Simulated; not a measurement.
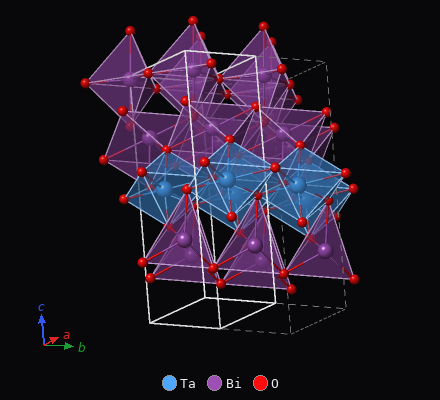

TaBi3O7 (Cm, No. 8): the geometry relaxed with DFT PBE, scalar-relativistic, plane waves, PAW.

```cif
data_structure
_symmetry_space_group_name_H-M 'Cm'
_symmetry_Int_Tables_number 8
_cell_length_a 7.0596
_cell_length_b 3.7316
_cell_length_c 13.0142
_cell_angle_alpha 90.000
_cell_angle_beta 101.323
_cell_angle_gamma 90.000
_cell_volume 336.17
loop_
_atom_site_label
_atom_site_type_symbol
_atom_site_symmetry_multiplicity
_atom_site_Wyckoff_symbol
_atom_site_fract_x
_atom_site_fract_y
_atom_site_fract_z
_atom_site_occupancy
Ta1 Ta 2 a 0.94611 0.50000 0.49354 1
Bi1 Bi 2 a 0.00692 0.00000 0.98493 1
Bi2 Bi 2 a 0.72229 0.00000 0.26238 1
Bi3 Bi 2 a 0.26189 0.00000 0.72210 1
O1 O 2 a 0.96633 0.50000 0.34209 1
O2 O 2 a 0.18485 0.00000 0.52961 1
O3 O 2 a 0.07394 0.00000 0.17421 1
O4 O 2 a 0.93852 0.00000 0.80177 1
O5 O 2 a 0.84036 0.00000 0.45480 1
O6 O 2 a 0.04173 0.50000 0.64499 1
O7 O 2 a 0.33025 0.00000 0.97694 1
```

Question: What will a HAADF-like image along [110] show? The image is simulated as a sum over atoms of Z^1.7, blurred by a 0.50 Å probe (no channelling). The probe carries 25 % of its weight in a tail 2.5 times as wide. Shot noise was added.

Answer: The columns repeat on an oblique net of 3.30 × 12.82 Å with an angle of 95° (plane group p1). The brightest columns hold 1 Bi per repeat; in falling brightness follow 1 Ta (about 80 %). Brightness is counted from the darkest point of the image. The O columns make no clear peak of their own: they are too faint or too near a brighter column. The closest visible columns (Ta and Bi) are 3.05 Å apart in projection. Along the beam the structure repeats every 3.99 Å (by the cell; the image doesn't show it).

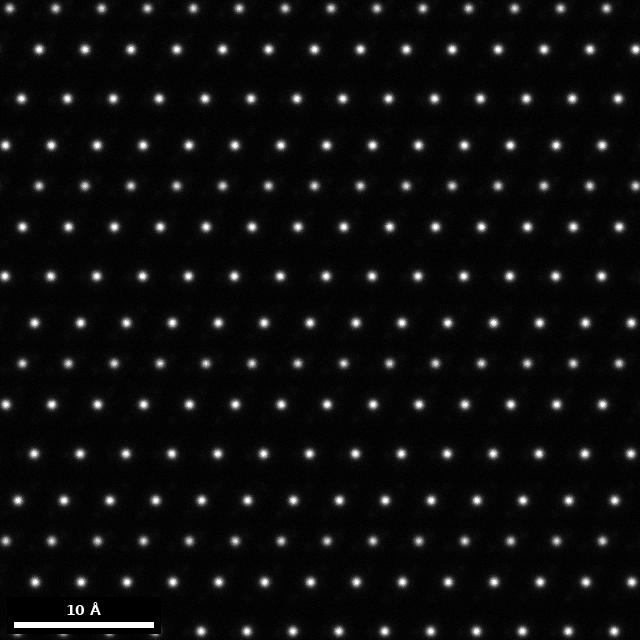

The simulated image.

Time and hardware: the PBE cell relaxation behind this (11 atoms in its input) took 13 min on one thread of Intel Xeon Platinum 8488C (Sapphire Rapids). Launch command: `dft run input.yaml --threads 1 --pin off --max-ram 2560MiB --backend cpu --events-out ev --progress --plain --runs-dir out`. The host was shared, and the program was a development build.
